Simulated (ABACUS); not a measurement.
Geometry relaxation of Ni (part 3 of 3)

Continued. System: Ni (Fm-3m, 1 atom in the cell). Method: Kohn-Sham DFT of a periodic cell, SCAN, SG15 ONCV 1.2 PBE, spin-polarised (ABACUS 3.10.1); cutoff 1360.57 eV, 10×10×10 k-mesh, fermi-dirac of 0.05 eV, collinear spins. The structure derives from a Materials Project entry.

Geometry of the input (Å; fractional positions):
```
0.0000  1.7376  1.7376
1.7376  0.0000  1.7376
1.7376  1.7376  0.0000
Ni 0.0000  0.0000  0.0000
```

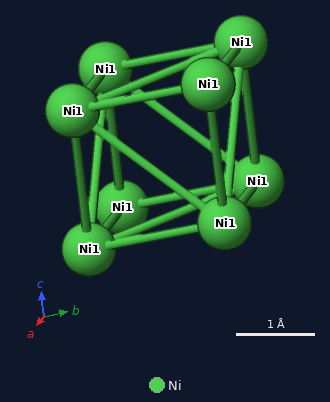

Fig. 1: The geometry at step 1 of the log (ball-and-stick view of the cell of the calculation, seen slightly off an axis; atoms are numbered from 1 in the order of the input).

### Output, continued
```
 LCAO ALGORITHM --------------- ION=   1  ELEC=  17--------------------------------
          total magnetism (Bohr mag/cell) = 0.734071
       absolute magnetism (Bohr mag/cell) = 0.930973
                        nelec for spin up = 9.36704
                      nelec for spin down = 8.63296

 Density error is 1.44059055058e-07
----------------------------------------------------------
     Energy           Rydberg                 eV
----------------------------------------------------------
 E_KohnSham     -308.2010741502      -4193.2907381635
 E_Harris       -308.2010737810      -4193.2907331401
 E_Fermi        1.5361747857         20.9007302097
----------------------------------------------------------

 LCAO ALGORITHM --------------- ION=   1  ELEC=  18--------------------------------
          total magnetism (Bohr mag/cell) = 0.734071
       absolute magnetism (Bohr mag/cell) = 0.930972
                        nelec for spin up = 9.36704
                      nelec for spin down = 8.63296

 Density error is 7.12467601347e-08
----------------------------------------------------------
     Energy           Rydberg                 eV
----------------------------------------------------------
 E_KohnSham     -308.2010741504      -4193.2907381655
 E_KS(sigma->0) -308.2007067817      -4193.2857398582
 E_Harris       -308.2010746032      -4193.2907443268
 E_band         -19.4535936753       -264.6797205605
 E_one_elec     -125.6908346936      -1710.1115382084
 E_Hartree      73.9777187495        1006.5185000346
 E_xc           -30.1938769669       -410.8087714605
 E_Ewald        -226.2933465021      -3078.8789319166
 E_entropy(-TS) -0.0007347374        -0.0099966146
 E_descf        0.0000000000         0.0000000000
 E_exx          0.0000000000         0.0000000000
 E_Fermi        1.5361747130         20.9007292208
----------------------------------------------------------

 charge density convergence is achieved
 final etot is -4193.2907382 eV
 EFERMI = 20.900729221 eV

 STATE ENERGY(eV) AND OCCUPATIONS    NSPIN == 2
SPIN UP :
 1/47 kpoint (Cartesian) = 0.0000 0.0000 0.0000 (311 pws)
       1       -86.4909     0.00100000
       2       -46.0136     0.00100000
       3       -46.0136     0.00100000
       4       -46.0136     0.00100000
       5        11.2216     0.00100000
       6        17.6634     0.00100000
       7        17.6634     0.00100000
       8        17.6634     0.00100000
       9        19.0370     0.00100000
      10        19.0370     0.00100000
      11        46.7523        0.00000
      12        51.3595        0.00000
      13        51.3595        0.00000
      14        51.3595        0.00000

 2/47 kpoint (Cartesian) = 0.028787 0.028787 0.028787 (306 pws)
       1       -86.4872     0.00800000
       2       -46.0376     0.00800000
       3       -46.0170     0.00800000
       4       -46.0170     0.00800000
       5        11.6371     0.00800000
       6        17.5617     0.00800000
       7        17.7509     0.00800000
       8        17.7509     0.00800000
       9        19.0020     0.00800000
      10        19.0020     0.00800000
      11        44.3757        0.00000
      12        48.2941        0.00000
      13        50.3064        0.00000
      14        50.3064        0.00000

 3/47 kpoint (Cartesian) = 0.057574 0.057574 0.057574 (308 pws)
       1       -86.4773     0.00800000
       2       -46.1006     0.00800000
       3       -46.0259     0.00800000
       4       -46.0259     0.00800000
       5        12.8026     0.00800000
       6        17.3777     0.00800000
       7        17.9073     0.00800000
       8        17.9073     0.00800000
       9        18.9976     0.00800000
      10        18.9976     0.00800000
      11        38.8898        0.00000
      12        47.4422        0.00000
      13        49.0028        0.00000
      14        49.0028        0.00000

 4/47 kpoint (Cartesian) = 0.086362 0.086362 0.086362 (310 pws)
       1       -86.4652     0.00800000
       2       -46.1781     0.00800000
       3       -46.0370     0.00800000
       4       -46.0370     0.00800000
       5        14.3039     0.00800000
       6        17.5748     0.00800000
       7        17.9096     0.00800000
       8        17.9096     0.00800000
       9        19.2142     0.00800000
      10        19.2142     0.00800000
      11        33.6371        0.00000
      12        46.5834        0.00000
      13        48.1760        0.00000
      14        48.1760        0.00000

 5/47 kpoint (Cartesian) = 0.11515 0.11515 0.11515 (306 pws)
       1       -86.4555     0.00800000
       2       -46.2400     0.00800000
       3       -46.0459     0.00800000
       4       -46.0459     0.00800000
       5        15.1130     0.00800000
       6        17.8026     0.00800000
       7        17.8026     0.00800000
       8        19.0448     0.00800000
       9        19.5255     0.00800000
      10        19.5255     0.00800000
      11        29.1247    2.95511e-74
      12        45.7899        0.00000
      13        47.8116        0.00000
      14        47.8116        0.00000

 6/47 kpoint (Cartesian) = 0.14394 0.14394 0.14394 (311 pws)
       1       -86.4517     0.00400000
       2       -46.2630     0.00400000
       3       -46.0494     0.00400000
       4       -46.0494     0.00400000
       5        15.2355     0.00400000
       6        17.7491     0.00400000
       7        17.7491     0.00400000
       8        19.6639     0.00400000
       9        19.6639     0.00400000
      10        20.4970     0.00399875
      11        26.8114    1.82945e-54
      12        45.5276        0.00000
      13        47.7390        0.00000
      14        47.7390        0.00000

[... levels at 88 further k points ...]

-------------------------------------------------
 Total Magnetism (uB)
-------------------------------------------------
                        Ni1         0.7340708498
-------------------------------------------------

 correction force for each atom along direction 1 is -2.27520e-14
 correction force for each atom along direction 2 is -1.29021e-13
 correction force for each atom along direction 3 is 1.40855e-13
------------------------------------------------------------------------------------------
 TOTAL-FORCE (eV/Angstrom)
------------------------------------------------------------------------------------------
                       Ni1         0.0000000000         0.0000000000         0.0000000000
------------------------------------------------------------------------------------------

----------------------------------------------------------------
 TOTAL-STRESS (KBAR)
----------------------------------------------------------------
        -1.4713847472        -0.0000000000        -0.0000000000
        -0.0000000000        -1.4713847472         0.0000000000
         0.0000000000        -0.0000000000        -1.4713847472
----------------------------------------------------------------
 TOTAL-PRESSURE: -1.471385 KBAR

 --------------------------------------------
 !FINAL_ETOT_IS -4193.2907381654731580 eV
 --------------------------------------------
```

### Standard output
```
ABACUS v3.10.1

               Atomic-orbital Based Ab-initio Computation at UStc

 dft_functional readin is: scan
 dft_functional in pseudopot file is: PBE
 Please make sure this is what you need

%%%%%%%%%%%%%%%%%%%%%%%%%%%%%%%%%%%%%%%%%%%%%%%%%%%%%%%%%%%%%%%%%%%%%%%%%%%%%%%%%%%%%%%%%%%%%%%%%%%%%%%%%
 Warning: the number of valence electrons in pseudopotential > 10 for Ni: [Ar] 3d8 4s2
 Pseudopotentials with additional electrons can yield (more) accurate outcomes, but may be less efficient.
 If you're confident that your chosen pseudopotential is appropriate, you can safely ignore this warning.
%%%%%%%%%%%%%%%%%%%%%%%%%%%%%%%%%%%%%%%%%%%%%%%%%%%%%%%%%%%%%%%%%%%%%%%%%%%%%%%%%%%%%%%%%%%%%%%%%%%%%%%%%

 UNIFORM GRID DIM        : 30 * 30 * 30
 UNIFORM GRID DIM(BIG)   : 15 * 15 * 15
 ---------------------------------------------------------
 Self-consistent calculations for electrons
 ---------------------------------------------------------
 SPIN    KPOINTS         PROCESSORS  THREADS     NBASE
 2       94              4           4           26
 ---------------------------------------------------------
 Use Systematically Improvable Atomic bases
 ---------------------------------------------------------
 ELEMENT ORBITALS        NBASE       NATOM       XC
 Ni      3s2p2d1f-7au    26          1
 ---------------------------------------------------------
 Initial plane wave basis and FFT box
 ---------------------------------------------------------
 -------------------------------------------
 SELF-CONSISTENT :
 -------------------------------------------
 START CHARGE      : atomic
 ITER      TMAG       AMAG        ETOT/eV          EDIFF/eV         DRHO         DKIN
 GE1      7.17e-01   7.41e-01  -4.19287437e+03   0.00000000e+00   2.3928e-02   1.6611e+00
 GE2      6.57e-01   6.77e-01  -4.19199726e+03   8.77111804e-01   1.5857e-02   1.1820e+00
 GE3      7.29e-01   8.00e-01  -4.19210678e+03  -1.09521791e-01   1.0344e-02   8.3987e-01
 GE4      7.33e-01   8.69e-01  -4.19323083e+03  -1.12404957e+00   6.0956e-03   1.5325e-01
 GE5      7.34e-01   9.71e-01  -4.19328184e+03  -5.10127523e-02   4.4696e-03   6.5585e-02
 GE6      7.34e-01   9.65e-01  -4.19327958e+03   2.25854831e-03   3.3710e-03   5.4768e-03
 GE7      7.34e-01   8.94e-01  -4.19328899e+03  -9.40413648e-03   3.2891e-03   1.8023e-02
 GE8      7.34e-01   9.26e-01  -4.19329058e+03  -1.59251753e-03   4.6553e-04   1.1206e-02
 GE9      7.34e-01   9.31e-01  -4.19329070e+03  -1.19773396e-04   1.4263e-04   5.7337e-03
 GE10     7.34e-01   9.30e-01  -4.19329073e+03  -3.44872305e-05   1.0435e-04   1.2171e-03
 GE11     7.34e-01   9.31e-01  -4.19329074e+03  -1.99108607e-06   2.9014e-05   1.3430e-03
 GE12     7.34e-01   9.31e-01  -4.19329074e+03  -1.66668425e-06   1.4744e-05   1.8312e-04
 GE13     7.34e-01   9.31e-01  -4.19329074e+03  -1.34687406e-07   7.9784e-06   1.4100e-04
 GE14     7.34e-01   9.31e-01  -4.19329074e+03  -2.40285903e-08   1.3022e-06   1.0146e-04
 GE15     7.34e-01   9.31e-01  -4.19329074e+03  -1.36241156e-08   8.2365e-07   1.8677e-05
 GE16     7.34e-01   9.31e-01  -4.19329074e+03  -1.30077203e-08   2.8752e-07   1.3489e-05
 GE17     7.34e-01   9.31e-01  -4.19329074e+03   7.67980630e-10   1.4406e-07   3.5542e-06
 GE18     7.34e-01   9.31e-01  -4.19329074e+03  -1.96906212e-09   7.1247e-08   3.5033e-06
----------------------------------------------------------------
 TOTAL-STRESS (KBAR)
----------------------------------------------------------------
        -1.4713847472        -0.0000000000        -0.0000000000
        -0.0000000000        -1.4713847472         0.0000000000
         0.0000000000        -0.0000000000        -1.4713847472
----------------------------------------------------------------
 TOTAL-PRESSURE: -1.471385 KBAR
```

### File mulliken.txt
```
 0
CALCULATE THE MULLIkEN ANALYSIS FOR EACH ATOM
 Total charge of spin 1:	9.367
 Total charge of spin 2:	8.633
 Total charge:	18
Decomposed Mulliken populations
0                             Zeta of Ni              Spin 1              Spin 2                 Sum                Diff
s                                      0              0.9892              0.9927              1.9820             -0.0035
s                                      1              0.1388              0.1436              0.2824             -0.0048
s                                      2              0.0027              0.0053              0.0080             -0.0026
SUM OVER M+Zeta                                       1.1307              1.1416              2.2724             -0.0109

pz                                     0              1.0079              1.0032              2.0111              0.0046
px                                     0              1.0032              1.0010              2.0043              0.0022
py                                     0              1.0038              1.0020              2.0059              0.0018
SUM OVER M                                            3.0150              3.0063              6.0212              0.0087
pz                                     1              0.2426              0.2555              0.4981             -0.0129
px                                     1              0.0718              0.0921              0.1639             -0.0203
py                                     1              0.0927              0.1011              0.1939             -0.0084
SUM OVER M                                            0.4072              0.4487              0.8559             -0.0415
SUM OVER M+Zeta                                       3.4221              3.4550              6.8771             -0.0329

dz^2                                   0              0.9399              0.8941              1.8340              0.0458
dxz                                    0              0.9626              0.5785              1.5411              0.3841
dyz                                    0              0.9003              0.6862              1.5864              0.2141
dx^2-y^2                               0              0.9604              0.8792              1.8396              0.0812
dxy                                    0              0.9497              0.8569              1.8066              0.0928
SUM OVER M                                            4.7129              3.8949              8.6078              0.8180
dz^2                                   1              0.0326              0.0379              0.0705             -0.0053
dxz                                    1              0.0104              0.0094              0.0197              0.0010
dyz                                    1              0.0195              0.0371              0.0567             -0.0176
dx^2-y^2                               1              0.0087              0.0067              0.0154              0.0020
dxy                                    1              0.0110              0.0244              0.0355             -0.0134
SUM OVER M                                            0.0822              0.1156              0.1978             -0.0334
SUM OVER M+Zeta                                       4.7951              4.0105              8.8055              0.7846

fz^3                                   0              0.0047              0.0061              0.0108             -0.0013
fxz^2                                  0              0.0022              0.0025              0.0047             -0.0003
fyz^2                                  0              0.0015              0.0028              0.0043             -0.0012
fzx^2-zy^2                             0              0.0006              0.0011              0.0018             -0.0005
fxyz                                   0              0.0035              0.0048              0.0083             -0.0012
fx^3-3*xy^2                            0              0.0032              0.0042              0.0074             -0.0010
f3yx^2-y^3                             0              0.0034              0.0044              0.0078             -0.0011
SUM OVER M                                            0.0191              0.0259              0.0450             -0.0068
SUM OVER M+Zeta                                       0.0191              0.0259              0.0450             -0.0068

SUM OVER M+Zeta+L                                     9.3670              8.6330             18.0000              0.7341

Total Charge on atom:                 Ni             18.0000
Total Magnetism on atom:              Ni              0.7341
```

### Trajectory as extended XYZ (Å, eV, eV/Å), 2 frames, from step=0 to step=1
```
1
Lattice="0.0000 1.7376 1.7376 1.7376 0.0000 1.7376 1.7376 1.7376 0.0000" Properties=species:S:1:pos:R:3:forces:R:3 step=0 energy=-4193.29071 pressure_GPa=-0.42
Ni    0.0000    0.0000    0.0000    0.0000   0.0000   0.0000
1
Lattice="0.0000 1.7369 1.7369 1.7369 0.0000 1.7369 1.7369 1.7369 0.0000" Properties=species:S:1:pos:R:3:forces:R:3 step=1 energy=-4193.29074 pressure_GPa=-0.15
Ni    0.0000    0.0000    0.0000    0.0000   0.0000   0.0000
```

### Key numbers

| quantity | value |
| --- | --- |
| outcome | converged |
| space group (tolerance 0.01 Å) | Fm-3m (225) |
| electrons treated | 18 |
| free energy | −4193.2907 eV |
| Fermi energy | 20.901 eV |
| gap on the k-point mesh | none (metallic) |
| net moment of the cell | 0.73 μB |
| integrated absolute moment | 0.93 μB |
| pressure | −0.15 GPa |
| final volume | 10.48 Å³ |
| largest force (length of the vector) at the end | under 0.001 eV/Å |
| final cell | a = 2.456 Å, b = 2.456 Å, c = 2.456 Å, α = 60.00°, β = 60.00°, γ = 60.00° |
| hardware | 4 threads of Intel Xeon (Sapphire Rapids), 16 GiB of memory available, shared host |

### Remarks

Points of doubt noted for this run: home made orbitals.
